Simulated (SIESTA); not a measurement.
# Energy of Sb along an even scaling of the cell

System: Sb (P6₃/mmc, 2 atoms in the cell).
Method: Kohn-Sham DFT of a periodic cell, LDA, PseudoDojo 0.4 standard, converted to PSML, no spin polarisation (SIESTA 5.4.2).

The 7 runs differ only in the geometry, by an even scaling of the cell at fixed fractional positions. The structure derives from a Materials Project entry.

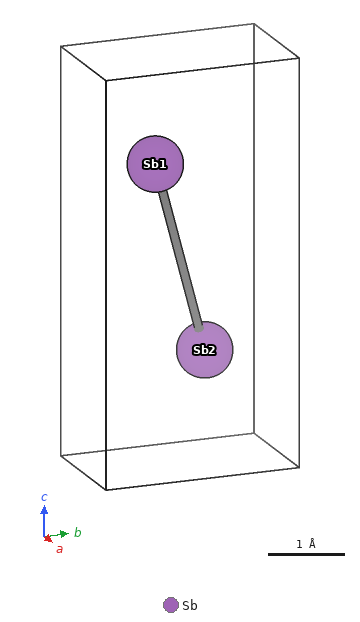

Figure 1. The structure of run 4 (ball-and-stick view of the cell of the calculation, seen slightly off an axis; atoms are numbered from 1 in the order of the input). An atom can appear more than once, as a periodic image.

**Input of run 4**
```
SystemName                      Sb
SystemLabel                     Sb
NumberOfSpecies                 1
NumberOfAtoms                   2
%block ChemicalSpeciesLabel
  1  51 Sb
%endblock ChemicalSpeciesLabel

LatticeConstant                 1.0 Ang
%block LatticeVectors
     3.3545324186     0.0000000000     0.0000000000
    -1.6772662093     2.9051102923     0.0000000000
     0.0000000000     0.0000000000     5.4701606500
%endblock LatticeVectors
AtomicCoordinatesFormat         Fractional
%block AtomicCoordinatesAndAtomicSpecies
     0.6666666667     0.3333333333     0.7500000000  1  Sb
     0.3333333333     0.6666666667     0.2500000000  1  Sb
%endblock AtomicCoordinatesAndAtomicSpecies

%block kgrid.MonkhorstPack
    9   0   0  0.0
    0   9   0  0.0
    0   0   5  0.0
%endblock kgrid.MonkhorstPack
XC.Functional                   LDA
XC.Authors                      PW92
PAO.BasisSize                   DZP
PAO.EnergyShift                 0.003 Ry
Mesh.Cutoff                     500 Ry
OccupationFunction              FD
ElectronicTemperature           0.05 eV
MaxSCFIterations                120
SCF.MustConverge                false
SCF.Mixer.Method                Pulay
SCF.Mixer.Weight                0.25
SCF.Mixer.History               8
SCF.DM.Tolerance                5.0e-05
SCF.H.Tolerance                 1.0e-03 eV
WriteForces                     true
Charge.Mulliken                 end
%block PAO.Basis
  Sb 4
  n=5 0 2
    5.972 0.000
  n=5 1 2
    7.827 0.000
  n=4 2 2
    3.490 0.000
  n=5 2 1
    7.827
%endblock PAO.Basis
```

Command:
```bash
siesta Sb.fdf > Sb.out 2>&1
```

Run 2 differs from it as follows:
```diff
-     3.3545324186     0.0000000000     0.0000000000
-    -1.6772662093     2.9051102923     0.0000000000
-     0.0000000000     0.0000000000     5.4701606500
+     3.3091953418     0.0000000000     0.0000000000
+    -1.6545976709     2.8658472321     0.0000000000
+     0.0000000000     0.0000000000     5.3962304974
```

**Results, with one run withheld**

```tsv
run	volume per atom (Å³)	free energy per atom, from the lowest run given (meV)	pressure (GPa)
1	25.055	13.21	3.69
2	25.588	?	?
3	26.121	0.00	0.41
4	26.654	0.90	−0.92
5	27.187	6.11	−2.19
6	27.720	15.33	−3.33
7	28.253	28.20	−4.39
```

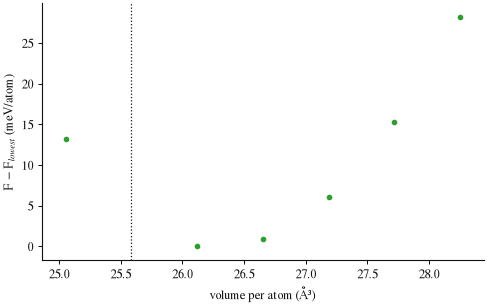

Figure 2. Free energy per atom of the runs given; the dotted line marks run 2.

What should run 2 give?

A cubic polynomial in V^(−2/3) (the Birch–Murnaghan form), fitted to the 6 runs given, misses them by at most 0.02 meV per atom. With x = V^(−2/3) − 0.11167 Å⁻², it reads F = 1.8733 − 2891.8 x + 1.0052e+06 x² − 1.5297e+06 x³ (meV per atom). At run 2 it gives 3.97 meV per atom, and the run itself gives 3.87. The slope of the fit gives a pressure −dF/dV of 1.96 GPa there, and the run prints 1.96 GPa. The fit has its minimum at 26.286 Å³ per atom, where V d²F/dV² gives 69.2 GPa. Cell shape and fractional positions are held, so this is the stiffness under even scaling; the relaxed bulk modulus wasn't computed.

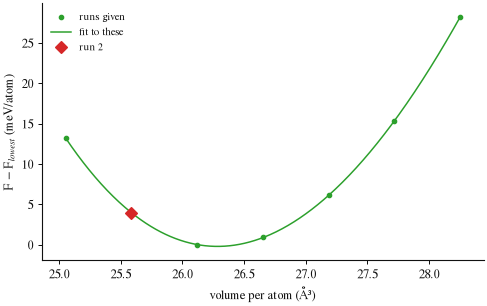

Figure 3. The fit and the withheld run.

**Some lines of the output (run 2)**
```
[...]
outcell: Cell volume (Ang**3)        :     51.1760
stepf: Fermi-Dirac step function
siesta: Etot    =     -4937.021615
siesta: FreeEng =     -4937.031525
        iscf     Eharris(eV)        E_KS(eV)     FreeEng(eV)     dDmax    Ef(eV) dHmax(eV)
siesta: E_KS(eV) =            -4937.0626
siesta: E_KS - E_eggbox =     -4937.0626
siesta: Etot    =     -4937.062572
siesta: FreeEng =     -4937.073624
siesta:         Fermi =      -4.242211
siesta: Cell volume =         51.175952 Ang**3
    Orbital volume contribution        =           2.231283 eV
```

Notes: Points of doubt noted for this run: mulliken charges mean little with such far-reaching orbitals. With a small basis of atomic orbitals these values can differ much from converged plane-wave results.

Run times: 7 timed runs behind this (LDA single point; inputs of 2 atoms) needed 17 to 20 s of wall time each (median 18 s), on one thread of Arm Neoverse V2. Launch command of the longest: `siesta < Sb.fdf > Sb.out 2>&1`. The hosts were shared, so the times are rough.
